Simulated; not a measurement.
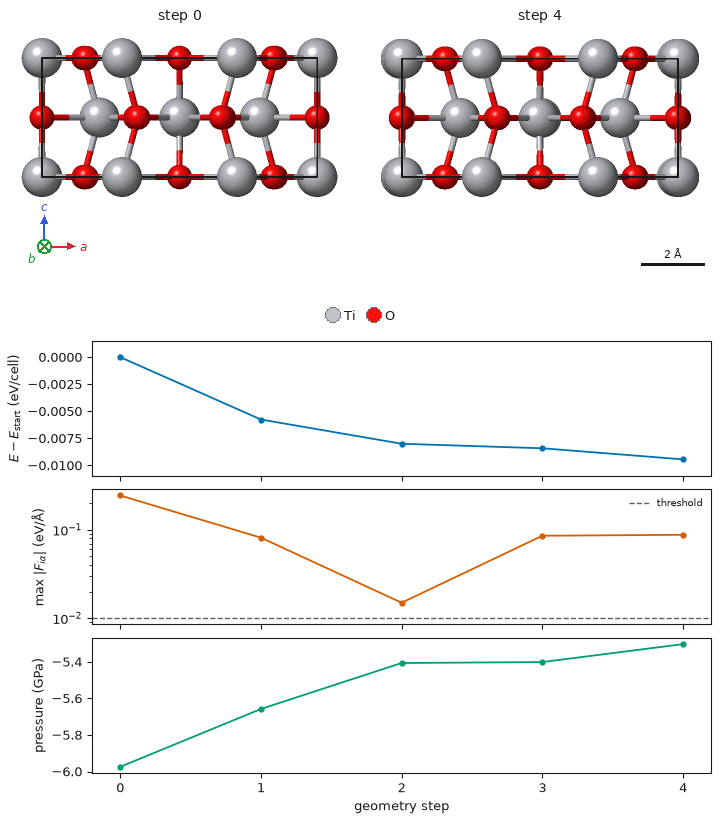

First and last geometry of a relaxation of solid TiO2 (set up in I4/m), with the history of the run. A ball-and-stick model of the larger cell on standard axes (2 times the calculation's cell), seen along the b axis.

Case: volume × 1.03, shape and atoms relaxed.

The calculation used DFT r2SCAN, scalar-relativistic, plane waves, PAW.

The input:
```yaml
crystal:
  lattice:
    - [-4.3919640204, 4.3919640204, 1.8995036177]
    - [4.3919640204, -4.3919640204, 1.8995036177]
    - [4.3919640204, 4.3919640204, -1.8995036177]
  atoms:
    - { symbol: Ti, position: [0.2911432255, 0.001298515, 0.2924417406] }
    - { symbol: Ti, position: [0.001298515, 0.7088567745, 0.7101552895] }
    - { symbol: Ti, position: [0.998701485, 0.2911432255, 0.2898447105] }
    - { symbol: Ti, position: [0.7088567745, 0.998701485, 0.7075582594] }
    - { symbol: O, position: [0.4994795341, 0.151188583, 0.650668117] }
    - { symbol: O, position: [0.1605345299, 0.8402093603, 0.0007438902] }
    - { symbol: O, position: [0.151188583, 0.5005204659, 0.6517090489] }
    - { symbol: O, position: [0.1597906397, 0.1605345299, 0.3203251696] }
    - { symbol: O, position: [0.8402093603, 0.8394654701, 0.6796748304] }
    - { symbol: O, position: [0.848811417, 0.4994795341, 0.3482909511] }
    - { symbol: O, position: [0.8394654701, 0.1597906397, 0.9992561098] }
    - { symbol: O, position: [0.5005204659, 0.848811417, 0.349331883] }
basis:
  ecutwfc: 500
kpoints:
  mp_grid: { grid: [8, 8, 8] }
hamiltonian:
  xc: r2scan
scf:
  occupations: { method: gaussian, width: 0.02 }
output:
  forces: true
  stress: true
  eigenvalues: true
  write_density: true
  write_potential: true
  elf: true
  volumetric_format: npy
relax:
  adjacent_minimum: "off"
  f_tol: 0.01
  max_steps: 30
  cell: { stress_tol: 0.1, fix: [volume] }
```

Launched with:
```bash
dft run input.yaml --threads 2 --pin off --max-ram 5120MiB --backend cpu --events-out ev --progress --plain --runs-dir out
```

Read the history and describe the run.

Answer. The run was cut off at its time limit before it had confirmed the relaxation, so the last structure need not be the relaxed one. The largest moves relative to the cell, 0.031 Å, are those of Ti1, Ti2, Ti3 and Ti4. Ti2 goes along [1 2 0]. By element the largest moves are Ti 0.031 Å, O 0.027 Å. The drawn cell changes at constant volume: a = b 8.784 → 8.812 Å (+0.3 %), c 3.799 → 3.775 Å (−0.6 %). Near-neighbour distances that change, for instance: Ti1–O12 2.275 → 2.333 Å, Ti1–O8 1.813 → 1.793 Å, Ti1–O5 2.254 → 2.235 Å, Ti1–O6 1.822 → 1.834 Å. The space group stays I4/m (No. 87). After 4 geometry steps the energy has fallen by 9.4 meV per cell of the calculation. Largest force component: 0.25 eV/Å at the start, 0.088 eV/Å at the end. The pressure goes from −5.97 to −5.30 GPa.

Time and hardware: the r2SCAN fixed-volume relaxation behind this (12 atoms in its input) was stopped at its time limit after 5.3 min of wall time on 2 threads of Arm Neoverse V1, with a peak memory of 1.3 GiB. The host was shared with other jobs. The program was a development build.
